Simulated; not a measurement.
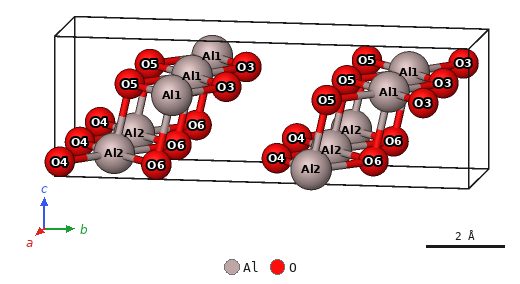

This is the input geometry for a relaxation of crystalline AlO2 (set up in Cmcm). The picture is a ball-and-stick view of the conventional cell (2 times the calculation's cell), repeated 2 × 1 × 1 with one cell outlined, seen slightly off an axis. Lengths and directions refer to the drawn axes.

The run lets cell and atoms move.

These are results of an electronic-structure code, Kohn-Sham DFT of a periodic cell, PBE, built-in PAW, not measurements.

Input
```yaml
crystal:
  lattice:
    - [1.488162, -5.402833, 0.0]
    - [1.488162, 5.402833, 0.0]
    - [0.0, 0.0, 3.646612]
  atoms:
    - { symbol: Al, position: [0.668133, 0.331867, 0.75] }
    - { symbol: Al, position: [0.331867, 0.668133, 0.25] }
    - { symbol: O, position: [0.061072, 0.938928, 0.75] }
    - { symbol: O, position: [0.938928, 0.061072, 0.25] }
    - { symbol: O, position: [0.294184, 0.705816, 0.75] }
    - { symbol: O, position: [0.705816, 0.294184, 0.25] }
hamiltonian:
  xc: pbe
  pseudopotentials: { kind: paw }
kpoints:
  mp_grid: { grid: [9, 9, 7] }
scf:
  occupations: { method: fermi_dirac, width: 0.05 }
output:
  forces: true
  stress: true
  eigenvalues: true
relax:
  f_tol: 0.01
  max_steps: 40
  cell: { stress_tol: 0.05 }
```

Command:
```bash
dft run input.yaml --threads 2 --pin off --max-ram 5632MiB --backend cpu --events-out ev --progress --plain --runs-dir out
```

**What does the optimiser find from here?**

The largest moves relative to the cell, 0.31 Å, are those of O3 and O4. O4 goes along −b. By element the largest moves are O 0.31 Å, Al 0.06 Å. Cell: a 2.976 → 2.939 Å (−1.3 %), b 10.806 → 9.981 Å (−7.6 %), c 3.647 → 3.624 Å (−0.6 %). Volume −9.4 %. Some distances before and after: Al1–O3 1.885 → 1.977 Å, Al1–O5 2.017 → 1.975 Å, Al1–O6 1.868 → 1.862 Å. Bond angles that change, for instance: Al1–O3–Al1 104.3° → 96.0°, O4–Al2–O4 104.3° → 96.0°, O4–Al2–O6 175.4° → 179.9°. The space group stays Cmcm (No. 63). Over 10 accepted moves (14 points after the start) the energy falls by 118 meV per atom. Largest force component: 0.7 eV/Å at the start, 0.0018 eV/Å at the end. Pressure: −1.16 GPa at the start and 0.00 GPa at the end. The line search rejected the trial step at point 5 of the run, counted from 0. The SCF was repeated 3 times at an unchanged geometry on a basis and grid sized afresh for the cell, which shifted the energy by 2.5 meV per atom at most.

History of the run:

```json
{"step": "0", "E − E(0), meV/atom": "0.00", "largest force component, eV/Å": "0.6977", "pressure, GPa": "-1.16", "volume, Å³/atom": "9.773", "note": ""}
{"step": "1", "E − E(0), meV/atom": "-39.34", "largest force component, eV/Å": "1.6039", "pressure, GPa": "0.76", "volume, Å³/atom": "9.323", "note": ""}
{"step": "2", "E − E(0), meV/atom": "-81.98", "largest force component, eV/Å": "1.5052", "pressure, GPa": "1.13", "volume, Å³/atom": "8.979", "note": ""}
{"step": "3", "E − E(0), meV/atom": "-99.08", "largest force component, eV/Å": "1.1025", "pressure, GPa": "2.84", "volume, Å³/atom": "8.580", "note": ""}
{"step": "4", "E − E(0), meV/atom": "-116.91", "largest force component, eV/Å": "0.2270", "pressure, GPa": "-2.32", "volume, Å³/atom": "9.020", "note": ""}
{"step": "5", "E − E(0), meV/atom": "-116.47", "largest force component, eV/Å": "0.2466", "pressure, GPa": "0.88", "volume, Å³/atom": "8.927", "note": "rejected"}
{"step": "6", "E − E(0), meV/atom": "-119.17", "largest force component, eV/Å": "0.0990", "pressure, GPa": "-0.86", "volume, Å³/atom": "8.945", "note": ""}
{"step": "7", "E − E(0), meV/atom": "-120.01", "largest force component, eV/Å": "0.0207", "pressure, GPa": "-0.39", "volume, Å³/atom": "8.904", "note": ""}
{"step": "8", "E − E(0), meV/atom": "-120.12", "largest force component, eV/Å": "0.0434", "pressure, GPa": "0.14", "volume, Å³/atom": "8.887", "note": ""}
{"step": "9", "E − E(0), meV/atom": "-120.12", "largest force component, eV/Å": "0.0020", "pressure, GPa": "0.01", "volume, Å³/atom": "8.889", "note": ""}
{"step": "10", "E − E(0), meV/atom": "-117.61", "largest force component, eV/Å": "0.0026", "pressure, GPa": "-0.61", "volume, Å³/atom": "8.889", "note": "same geometry, new basis"}
{"step": "11", "E − E(0), meV/atom": "-117.86", "largest force component, eV/Å": "0.0032", "pressure, GPa": "-0.01", "volume, Å³/atom": "8.858", "note": ""}
{"step": "12", "E − E(0), meV/atom": "-117.68", "largest force component, eV/Å": "0.0032", "pressure, GPa": "-0.04", "volume, Å³/atom": "8.858", "note": "same geometry, new basis"}
{"step": "13", "E − E(0), meV/atom": "-117.69", "largest force component, eV/Å": "0.0018", "pressure, GPa": "0.00", "volume, Å³/atom": "8.857", "note": ""}
{"step": "14", "E − E(0), meV/atom": "-117.68", "largest force component, eV/Å": "0.0018", "pressure, GPa": "0.00", "volume, Å³/atom": "8.857", "note": "same geometry, new basis"}
```

After the run, drawn alike:

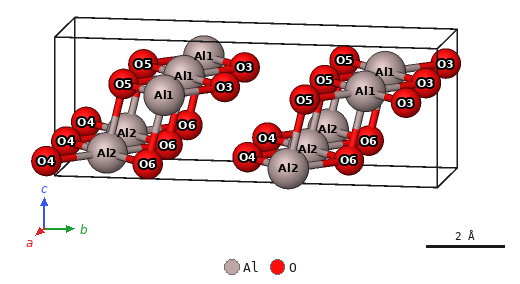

Cost: a run of the PBE cell relaxation behind this (6 atoms in its input) took 51 s (wall time) on 2 threads of Arm Neoverse V2, with a peak memory of 0.41 GiB. The host was shared, and the program was a development build.
